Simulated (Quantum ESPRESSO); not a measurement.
**NbRu: geometry relaxation (part 2 of 3)**

Continued. System: NbRu (P1, 2 atoms in the cell). Method: Kohn-Sham DFT of a periodic cell, PBEsol, PseudoDojo 0.4.1 SR LDA standard, no spin polarisation (Quantum ESPRESSO 7.5); cutoff 1197.3 eV, 6×6×3 k-mesh, methfessel-paxton of 0.2 eV. The structure derives from a Materials Project entry.

Geometry of the input (Å; fractional positions):
```
2.3289  -1.6371  0.0000
2.3289  1.6371  0.0000
-0.0145  0.0000  4.2371
Nb 0.0124  0.0012  0.9920
Ru 0.4876  0.4988  0.5080
```

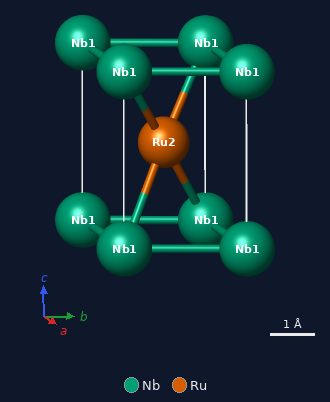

**Figure 1.** The starting structure (ball-and-stick view of the cell of the calculation, seen slightly off an axis; atoms are numbered from 1 in the order of the input). An atom can appear more than once, as a periodic image.

### The program's output, continued
```
   -52.5352 -34.9340 -22.7254 -22.6181 -22.4794 -11.3336 -11.0847 -10.8399
    15.6863  16.0532  16.6634  17.2658  18.1842  19.1682  20.1807  21.1605
    22.0232  22.9400  24.2521  27.1219  29.9954  31.8108

          k =-0.1019-0.4347-0.2243 (  3038 PWs)   bands (ev):

   -52.5352 -34.9340 -22.7253 -22.6181 -22.4794 -11.3337 -11.0848 -10.8398
    15.6871  16.0634  16.6757  17.2562  18.1809  19.1499  20.1836  21.1722
    22.0089  22.9318  24.2585  27.1156  29.9635  31.8569

          k = 0.0000-0.2898 0.0000 (  3031 PWs)   bands (ev):

   -52.5504 -34.9947 -22.6322 -22.6264 -22.4127 -11.1535 -10.9748 -10.7557
    14.8357  16.4505  16.5808  17.9870  18.5895  19.3116  19.3653  19.4979
    20.7698  22.3154  23.4293  29.0915  30.0541  31.8468

          k = 0.0000-0.2898 0.2240 (  3033 PWs)   bands (ev):

   -52.5503 -34.9949 -22.6397 -22.6277 -22.4125 -11.1529 -10.9508 -10.7551
    15.4440  16.6191  16.8181  17.2733  17.5356  17.9917  19.9560  20.5130
    21.9231  22.3357  23.1137  26.1160  32.7407  32.9836

          k = 0.4075 0.0000 0.0014 (  3041 PWs)   bands (ev):

   -52.5259 -34.8995 -22.6592 -22.6152 -22.6087 -11.3602 -11.0327 -10.9872
    15.0727  15.2562  15.8380  16.4296  18.6856  19.6117  21.1591  22.0501
    22.2218  22.9924  24.5177  28.9157  30.1809  30.7454

          k = 0.4075 0.0000 0.2253 (  3048 PWs)   bands (ev):

   -52.5257 -34.9020 -22.6571 -22.6149 -22.5960 -11.3621 -11.0732 -11.0011
    15.9488  16.1978  16.3061  17.5212  17.5972  19.5103  19.5974  21.4562
    21.8067  22.9545  23.4912  25.1389  32.2900  33.6475

          k = 0.4075 0.0000-0.2226 (  3050 PWs)   bands (ev):

   -52.5257 -34.9020 -22.6571 -22.6146 -22.5964 -11.3623 -11.0730 -11.0011
    15.9482  16.2028  16.3187  17.5252  17.5878  19.5053  19.5902  21.4425
    21.8035  22.9606  23.4460  25.2107  32.2933  33.6740

          k =-0.1019-0.7245-0.0003 (  3038 PWs)   bands (ev):

   -52.5177 -34.8671 -22.7215 -22.6361 -22.5952 -11.5291 -11.0824 -11.0141
    15.3209  15.4615  15.5156  16.3227  18.8649  20.7241  21.7635  22.2281
    22.6970  23.1696  25.3620  27.4193  30.1938  30.9678

          k =-0.1019-0.7245 0.2236 (  3047 PWs)   bands (ev):

   -52.5176 -34.8683 -22.7230 -22.6353 -22.5897 -11.5321 -11.0891 -11.0317
    15.8587  16.1453  16.3043  17.1681  17.8407  19.1625  20.5150  21.4169
    22.2972  23.5704  25.9643  27.5871  30.0679  30.5147

          k =-0.1019-0.7245-0.2243 (  3048 PWs)   bands (ev):

   -52.5176 -34.8683 -22.7228 -22.6354 -22.5896 -11.5324 -11.0889 -11.0318
    15.8579  16.1520  16.3144  17.1746  17.8295  19.1513  20.5128  21.4105
    22.2955  23.5495  25.9654  27.6368  30.0754  30.5337

          k =-0.0000-0.5796-0.0000 (  3041 PWs)   bands (ev):

   -52.5225 -34.8853 -22.7073 -22.6105 -22.5953 -11.3439 -11.2068 -11.0540
    16.0300  16.0575  16.5632  16.7097  17.9849  20.7001  21.0055  21.2300
    22.2691  22.3869  24.4680  27.6644  28.9421  32.9805

          k =-0.0000-0.5796 0.2240 (  3047 PWs)   bands (ev):

   -52.5224 -34.8844 -22.7161 -22.6097 -22.6006 -11.3471 -11.1869 -11.0396
    16.1678  16.3497  16.6416  17.2809  17.5792  18.6294  20.9432  21.0814
    22.3923  22.9372  26.6377  29.0813  29.1649  29.8073

          k =-0.6112 0.0000-0.0021 (  3008 PWs)   bands (ev):

   -52.5119 -34.8440 -22.7125 -22.6996 -22.5906 -11.6375 -11.1015 -10.9809
    14.7862  14.9254  14.9821  16.1121  20.9461  21.2151  21.6029  22.5179
    23.5361  24.3828  25.4082  28.0508  28.9135  29.4327

          k =-0.6112 0.0000 0.2219 (  3074 PWs)   bands (ev):

   -52.5117 -34.8462 -22.7112 -22.6973 -22.5803 -11.6441 -11.1162 -11.0181
    15.5521  15.7952  15.9294  17.2708  18.1648  19.7422  21.1726  21.2479
    22.1312  25.3414  25.7545  27.9340  28.4330  30.9870

          k =-0.1019 0.1449-0.0003 (  3031 PWs)   bands (ev):

   -52.5596 -35.0309 -22.6505 -22.5810 -22.3583 -11.1636 -10.8396 -10.5383
    13.7100  15.4525  16.6402  17.5200  18.3602  19.2081  19.6127  20.7805
    20.8526  22.6868  23.1834  27.0047  31.2395  32.2508

          k =-0.1019 0.1449-0.2243 (  3027 PWs)   bands (ev):

   -52.5594 -35.0335 -22.6374 -22.5825 -22.3581 -11.2017 -10.8371 -10.5391
    14.6867  15.8874  16.8829  17.7904  17.9880  18.7810  19.2947  19.9857
    21.0121  22.2187  22.8283  24.1418  33.2784  34.8045

          k =-0.1019 0.1449 0.2236 (  3028 PWs)   bands (ev):

   -52.5594 -35.0335 -22.6374 -22.5825 -22.3581 -11.2016 -10.8371 -10.5391
    14.6807  15.8816  16.8825  17.8042  17.9878  18.7775  19.2949  19.9778
    21.0193  22.2257  22.8452  24.1341  33.2992  34.7760

          k =-0.2037 0.2898-0.0007 (  3026 PWs)   bands (ev):

   -52.5434 -34.9675 -22.7049 -22.6228 -22.4023 -11.3444 -11.1299 -10.5794
    15.3922  16.3774  17.1620  17.2746  18.0249  18.3168  19.5734  20.1213
    22.2571  22.5821  23.1085  28.8280  30.4438  30.9125

          k =-0.2037 0.2898-0.2247 (  3037 PWs)   bands (ev):

   -52.5433 -34.9673 -22.7140 -22.6242 -22.4027 -11.3257 -11.1222 -10.5742
    15.1317  15.7494  16.9207  17.3257  18.4140  19.3639  19.9384  20.3882
    22.1495  22.7969  23.1824  25.6310  30.9619  33.2922

          k =-0.2037 0.2898 0.2233 (  3041 PWs)   bands (ev):

   -52.5433 -34.9673 -22.7139 -22.6244 -22.4027 -11.3258 -11.1219 -10.5742
    15.1286  15.7391  16.9241  17.3308  18.4176  19.3605  19.9398  20.3854
    22.1494  22.8055  23.1978  25.6312  30.9887  33.2658

          k = 0.3056-0.4347 0.0010 (  3028 PWs)   bands (ev):

   -52.5353 -34.9354 -22.7760 -22.6089 -22.4139 -11.5909 -11.1129 -10.5941
    15.9712  16.6231  17.0299  17.6852  17.9243  18.4617  19.3686  20.1412
    22.2388  23.4224  23.7473  26.9986  30.9353  32.9577

          k = 0.3056-0.4347-0.2229 (  3045 PWs)   bands (ev):

   -52.5352 -34.9338 -22.7876 -22.6186 -22.4151 -11.5640 -11.0835 -10.5851
    15.0786  15.2649  16.7160  17.1061  19.7276  19.9021  20.5904  20.8076
    22.9129  23.1601  23.4069  25.6203  30.4622  31.2772

          k =-0.3056 0.1449-0.0010 (  3043 PWs)   bands (ev):

   -52.5387 -34.9496 -22.6742 -22.6227 -22.4748 -11.2596 -11.0906 -10.7452
    15.2365  15.9846  16.7924  17.0424  17.1867  18.1905  20.4628  21.2671
    21.8852  22.8405  23.5848  29.4995  30.2160  31.2499

          k =-0.3056 0.1449-0.2250 (  3043 PWs)   bands (ev):

   -52.5385 -34.9515 -22.6771 -22.6133 -22.4742 -11.2561 -11.1166 -10.7492
    15.6497  16.2459  16.7761  17.3629  17.9886  18.9656  19.3991  20.2209
    21.7655  22.9028  23.0736  24.9713  32.1978  33.9426

          k =-0.3056 0.1449 0.2229 (  3036 PWs)   bands (ev):

   -52.5385 -34.9514 -22.6769 -22.6136 -22.4742 -11.2564 -11.1163 -10.7492
    15.6426  16.2487  16.7803  17.3759  17.9846  18.9569  19.3923  20.2197
    21.7707  22.8798  23.0778  25.0130  32.2063  33.9341

          k = 0.2037-0.5796 0.0007 (  3051 PWs)   bands (ev):

   -52.5294 -34.9128 -22.7578 -22.6044 -22.4887 -11.5360 -11.0802 -10.7990
    16.4267  16.5686  16.9066  16.9365  16.9660  18.2803  20.6063  21.4365
    22.2975  22.4800  24.9993  26.9934  31.4058  32.6125

          k = 0.2037-0.5796-0.2233 (  3039 PWs)   bands (ev):

   -52.5293 -34.9121 -22.7661 -22.6089 -22.4892 -11.5203 -11.0674 -10.7927
    15.5853  15.6870  16.7965  17.6476  18.0495  19.1413  20.1856  21.2074
    22.0749  23.4583  25.4634  25.8784  30.2576  31.2621

          k = 0.2037-0.5796 0.2247 (  3037 PWs)   bands (ev):

   -52.5293 -34.9121 -22.7660 -22.6090 -22.4892 -11.5206 -11.0673 -10.7926
    15.5867  15.6916  16.8158  17.6391  18.0406  19.1323  20.1926  21.1984
    22.0607  23.4365  25.4974  25.8851  30.2766  31.2543

          k = 0.1019-0.4347 0.0003 (  3042 PWs)   bands (ev):

   -52.5353 -34.9355 -22.7137 -22.6091 -22.4789 -11.3571 -11.1118 -10.8495
    16.1139  16.7558  17.1658  17.5258  17.6693  19.0451  19.4928  20.4914
    21.7190  22.2714  23.7729  28.2552  30.4928  31.7026

          k = 0.1019-0.4347-0.2236 (  3046 PWs)   bands (ev):

   -52.5352 -34.9340 -22.7254 -22.6181 -22.4794 -11.3336 -11.0847 -10.8399
    15.6863  16.0532  16.6634  17.2658  18.1842  19.1681  20.1807  21.1605
    22.0233  22.9400  24.2520  27.1218  29.9955  31.8110

          k = 0.1019-0.4347 0.2243 (  3038 PWs)   bands (ev):

   -52.5352 -34.9340 -22.7253 -22.6181 -22.4794 -11.3337 -11.0848 -10.8398
    15.6871  16.0634  16.6758  17.2562  18.1809  19.1498  20.1836  21.1721
    22.0090  22.9317  24.2585  27.1156  29.9635  31.8571

          k =-0.0000-0.2898-0.2240 (  3033 PWs)   bands (ev):

   -52.5503 -34.9949 -22.6396 -22.6278 -22.4125 -11.1529 -10.9508 -10.7551
    15.4440  16.6191  16.8181  17.2734  17.5356  17.9916  19.9560  20.5130
    21.9230  22.3357  23.1137  26.1160  32.7407  32.9837

          k = 0.1019-0.7245 0.0003 (  3038 PWs)   bands (ev):

   -52.5177 -34.8671 -22.7215 -22.6361 -22.5952 -11.5291 -11.0824 -11.0142
    15.3209  15.4615  15.5156  16.3226  18.8648  20.7243  21.7633  22.2283
    22.6970  23.1693  25.3620  27.4193  30.1938  30.9677

          k = 0.1019-0.7245-0.2236 (  3047 PWs)   bands (ev):

   -52.5176 -34.8683 -22.7230 -22.6353 -22.5897 -11.5321 -11.0891 -11.0317
    15.8589  16.1448  16.3047  17.1679  17.8407  19.1626  20.5150  21.4170
    22.2970  23.5704  25.9643  27.5871  30.0679  30.5147

          k = 0.1019-0.7245 0.2243 (  3048 PWs)   bands (ev):

   -52.5176 -34.8683 -22.7228 -22.6354 -22.5897 -11.5324 -11.0889 -11.0318
    15.8581  16.1515  16.3147  17.1746  17.8296  19.1513  20.5128  21.4104
    22.2954  23.5495  25.9654  27.6368  30.0754  30.5339

          k =-0.0000-0.5796-0.2240 (  3047 PWs)   bands (ev):

   -52.5224 -34.8844 -22.7161 -22.6097 -22.6006 -11.3471 -11.1869 -11.0396
    16.1677  16.3497  16.6416  17.2809  17.5791  18.6295  20.9433  21.0815
    22.3922  22.9372  26.6377  29.0814  29.1648  29.8073

     the Fermi energy is    19.9977 ev

!    total energy              =    -327.02702533 Ry
     estimated scf accuracy    <          5.5E-13 Ry
     smearing contrib. (-TS)   =      -0.00027868 Ry
     internal energy E=F+TS    =    -327.02674665 Ry

     The total energy is F=E-TS. E is the sum of the following terms:
     one-electron contribution =     -59.77067756 Ry
     hartree contribution      =      48.15591378 Ry
     xc contribution           =     -60.11337328 Ry
     ewald contribution        =    -255.29860959 Ry

     convergence has been achieved in   7 iterations

     Forces acting on atoms (cartesian axes, Ry/au):

     atom    1 type  1   force =     0.00021485    0.00043385    0.00015751
     atom    2 type  2   force =    -0.00021485   -0.00043385   -0.00015751

     Total force =     0.000720     Total SCF correction =     0.000003
     Energy error            =      2.2E-06 Ry
     Gradient error          =      4.3E-04 Ry/Bohr

     number of scf cycles    =  12
     number of bfgs steps    =  11

     energy             old  =    -327.0270231013 Ry
     energy             new  =    -327.0270253278 Ry

     CASE: energy            _new < energy            _old

     new trust radius        =       0.0034028365 bohr
     new conv_thr            =            4.0E-12 Ry

ATOMIC_POSITIONS (crystal)
Nb               0.0014858311       -0.0017500440        0.9999517186
Ru               0.4985141689        0.5017500440        0.5000482814

     NEW-OLD atomic charge density approx. for the potential

     Self-consistent Calculation

     iteration #  1     ecut=    88.00 Ry     beta= 0.50
     Davidson diagonalization with overlap
     ethr =  1.00E-06,  avg # of iterations =  3.0

     Threshold (ethr) on eigenvalues was too large:
     Diagonalizing with lowered threshold

     Davidson diagonalization with overlap
     ethr =  3.51E-09,  avg # of iterations =  3.1

     total energy              =    -327.02702803 Ry
     estimated scf accuracy    <       0.00000083 Ry

     iteration #  2     ecut=    88.00 Ry     beta= 0.50
     Davidson diagonalization with overlap
     ethr =  2.86E-09,  avg # of iterations =  1.0

     total energy              =    -327.02702803 Ry
     estimated scf accuracy    <       0.00000019 Ry

     iteration #  3     ecut=    88.00 Ry     beta= 0.50
     Davidson diagonalization with overlap
     ethr =  6.55E-10,  avg # of iterations =  1.0

     total energy              =    -327.02702801 Ry
     estimated scf accuracy    <       0.00000026 Ry

     iteration #  4     ecut=    88.00 Ry     beta= 0.50
     Davidson diagonalization with overlap
     ethr =  6.55E-10,  avg # of iterations =  1.0

     total energy              =    -327.02702803 Ry
     estimated scf accuracy    <       0.00000002 Ry

     iteration #  5     ecut=    88.00 Ry     beta= 0.50
     Davidson diagonalization with overlap
     ethr =  8.11E-11,  avg # of iterations =  1.0

     total energy              =    -327.02702804 Ry
     estimated scf accuracy    <          1.7E-10 Ry

     iteration #  6     ecut=    88.00 Ry     beta= 0.50
     Davidson diagonalization with overlap
     ethr =  6.00E-13,  avg # of iterations =  2.0

     total energy              =    -327.02702804 Ry
     estimated scf accuracy    <          1.4E-11 Ry

     iteration #  7     ecut=    88.00 Ry     beta= 0.50
     Davidson diagonalization with overlap
     ethr =  1.00E-13,  avg # of iterations =  1.1

     End of self-consistent calculation

          k = 0.0000 0.0000 0.0000 (  3007 PWs)   bands (ev):

   -52.5676 -35.0624 -22.6641 -22.5367 -22.3174 -11.1805 -10.6285 -10.4633
    12.9313  14.8275  16.4786  17.5341  18.4044  19.3789  19.8059  20.7063
    22.5174  22.7854  22.9722  25.0171  31.3528  32.2243

          k = 0.0000 0.0000 0.2240 (  3018 PWs)   bands (ev):

   -52.5674 -35.0663 -22.6431 -22.5349 -22.3172 -11.2402 -10.6402 -10.4627
    14.1209  15.2818  16.8494  18.5358  18.6381  18.7703  19.1855  19.6973
    20.6200  22.1898  22.7371  22.7782  32.9928  34.7037

          k = 0.1019 0.1449 0.0003 (  3031 PWs)   bands (ev):

   -52.5596 -35.0310 -22.6503 -22.5810 -22.3582 -11.1638 -10.8397 -10.5384
    13.7099  15.4523  16.6401  17.5199  18.3603  19.2083  19.6129  20.7804
    20.8527  22.6869  23.1836  27.0049  31.2393  32.2507

          k = 0.1019 0.1449 0.2243 (  3027 PWs)   bands (ev):

   -52.5594 -35.0336 -22.6373 -22.5825 -22.3580 -11.2018 -10.8372 -10.5392
    14.6866  15.8875  16.8829  17.7907  17.9879  18.7813  19.2947  19.9854
    21.0119  22.2186  22.8281  24.1415  33.2786  34.8049

          k = 0.1019 0.1449-0.2236 (  3028 PWs)   bands (ev):

   -52.5594 -35.0336 -22.6373 -22.5826 -22.3580 -11.2017 -10.8372 -10.5392
    14.6808  15.8817  16.8825  17.8042  17.9879  18.7778  19.2949  19.9775
    21.0192  22.2256  22.8450  24.1337  33.2992  34.7764

          k = 0.2037 0.2898 0.0007 (  3026 PWs)   bands (ev):

   -52.5434 -34.9676 -22.7049 -22.6227 -22.4023 -11.3445 -11.1301 -10.5794
    15.3922  16.3773  17.1619  17.2746  18.0250  18.3170  19.5732  20.1214
    22.2574  22.5820  23.1082  28.8279  30.4440  30.9127

          k = 0.2037 0.2898 0.2247 (  3037 PWs)   bands (ev):

   -52.5432 -34.9674 -22.7140 -22.6241 -22.4026 -11.3257 -11.1223 -10.5742
    15.1317  15.7493  16.9209  17.3259  18.4139  19.3639  19.9385  20.3882
    22.1493  22.7967  23.1825  25.6308  30.9620  33.2924

          k = 0.2037 0.2898-0.2233 (  3041 PWs)   bands (ev):

   -52.5432 -34.9674 -22.7139 -22.6243 -22.4026 -11.3259 -11.1221 -10.5742
    15.1286  15.7390  16.9243  17.3309  18.4175  19.3605  19.9399  20.3855
    22.1494  22.8053  23.1979  25.6310  30.9887  33.2664

          k =-0.3056-0.4347-0.0010 (  3028 PWs)   bands (ev):

   -52.5352 -34.9355 -22.7760 -22.6088 -22.4139 -11.5910 -11.1130 -10.5942
    15.9714  16.6228  17.0300  17.6853  17.9244  18.4617  19.3685  20.1411
    22.2385  23.4227  23.7469  26.9985  30.9358  32.9586

          k =-0.3056-0.4347 0.2229 (  3045 PWs)   bands (ev):

   -52.5351 -34.9339 -22.7876 -22.6184 -22.4151 -11.5640 -11.0836 -10.5851
    15.0786  15.2648  16.7162  17.1061  19.7275  19.9023  20.5903  20.8074
    22.9130  23.1604  23.4066  25.6201  30.4622  31.2774

          k = 0.2037 0.0000 0.0007 (  3033 PWs)   bands (ev):

   -52.5537 -35.0087 -22.6456 -22.5778 -22.4174 -11.1326 -10.7744 -10.7508
    13.9147  15.3423  17.1354  17.3759  17.9603  18.1074  20.3612  20.4896
    21.4791  21.8424  24.8282  26.2844  31.6492  34.0489

          k = 0.2037 0.0000 0.2247 (  3036 PWs)   bands (ev):

   -52.5535 -35.0122 -22.6277 -22.5759 -22.4176 -11.1843 -10.7725 -10.7633
    14.9801  15.9572  17.5988  17.6276  18.1238  18.2466  19.3592  19.9675
    20.7093  22.1880  22.4756  23.7306  33.9083  35.8784

          k = 0.2037 0.0000-0.2233 (  3036 PWs)   bands (ev):

   -52.5535 -35.0121 -22.6278 -22.5759 -22.4177 -11.1841 -10.7725 -10.7633
    14.9684  15.9592  17.6070  17.6221  18.1237  18.2520  19.3531  19.9828
    20.7014  22.1871  22.4669  23.7632  33.9139  35.8391

          k = 0.3056 0.1449 0.0010 (  3043 PWs)   bands (ev):

   -52.5387 -34.9497 -22.6742 -22.6226 -22.4748 -11.2596 -11.0908 -10.7453
    15.2364  15.9845  16.7925  17.0423  17.1869  18.1903  20.4629  21.2669
    21.8857  22.8404  23.5852  29.4996  30.2158  31.2498

          k = 0.3056 0.1449 0.2250 (  3043 PWs)   bands (ev):

   -52.5385 -34.9516 -22.6771 -22.6131 -22.4742 -11.2561 -11.1168 -10.7493
    15.6497  16.2459  16.7764  17.3629  17.9885  18.9657  19.3992  20.2208
    21.7653  22.9026  23.0736  24.9711  32.1981  33.9428

          k = 0.3056 0.1449-0.2229 (  3036 PWs)   bands (ev):

   -52.5385 -34.9515 -22.6769 -22.6134 -22.4741 -11.2565 -11.1164 -10.7493
    15.6426  16.2487  16.7806  17.3759  17.9844  18.9571  19.3926  20.2196
    21.7707  22.8795  23.0778  25.0128  32.2065  33.9343

          k =-0.2037-0.5796-0.0007 (  3051 PWs)   bands (ev):

   -52.5294 -34.9129 -22.7578 -22.6042 -22.4887 -11.5360 -11.0803 -10.7990
    16.4268  16.5687  16.9069  16.9363  16.9660  18.2800  20.6063  21.4368
    22.2975  22.4799  24.9992  26.9932  31.4061  32.6128

          k =-0.2037-0.5796 0.2233 (  3039 PWs)   bands (ev):

   -52.5293 -34.9122 -22.7661 -22.6087 -22.4892 -11.5204 -11.0676 -10.7927
    15.5853  15.6871  16.7966  17.6477  18.0495  19.1414  20.1854  21.2073
    22.0748  23.4583  25.4634  25.8784  30.2578  31.2622

          k =-0.2037-0.5796-0.2247 (  3037 PWs)   bands (ev):

   -52.5293 -34.9122 -22.7660 -22.6089 -22.4891 -11.5207 -11.0675 -10.7927
    15.5867  15.6917  16.8159  17.6391  18.0406  19.1324  20.1925  21.1983
    22.0606  23.4364  25.4973  25.8851  30.2767  31.2544

          k =-0.1019-0.4347-0.0003 (  3042 PWs)   bands (ev):
```

Timing: the PBEsol relaxation behind this (2 atoms in its input) took 11 min on one thread of Intel Xeon Platinum 8259CL (Skylake/Cascade Lake). The command was `OMP_NUM_THREADS=1 pw.x -in pw.in > pw.out`. The host was shared with other jobs, which can slow a run.
